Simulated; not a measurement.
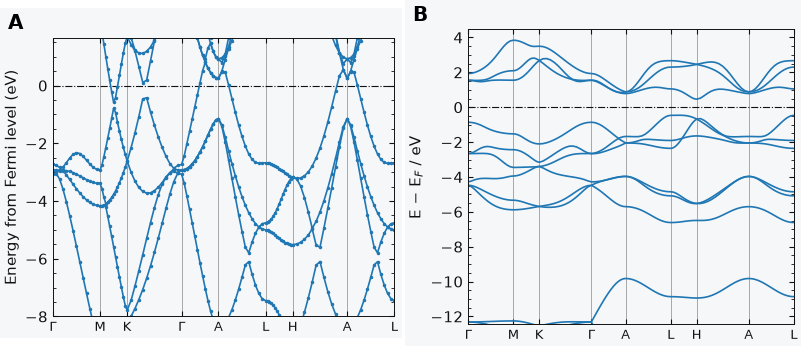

Two computed band structures (energies from the Fermi level, put mid-gap where there is a gap).

Match each plot to its system.
1. HfB2, space group P6/mmm, 3 atoms in the cell; PBEsol, the program
2. Se, space group P3_221, 3 atoms in the cell; PBEsol, the program

A is 1 (HfB2: metal, path Γ–M–K–Γ–A–L–H–A–L); B is 2 (Se: gap 0.9 eV, path Γ–M–K–Γ–A–L–H–A–L).

Of two timed runs behind this (inputs of 3 atoms), the shorter needed 30 s of wall time and the longer 33 s, on one thread of Arm Neoverse V1 or Intel Xeon 6975P-C (Granite Rapids). The hosts were shared, and the program was a development build.
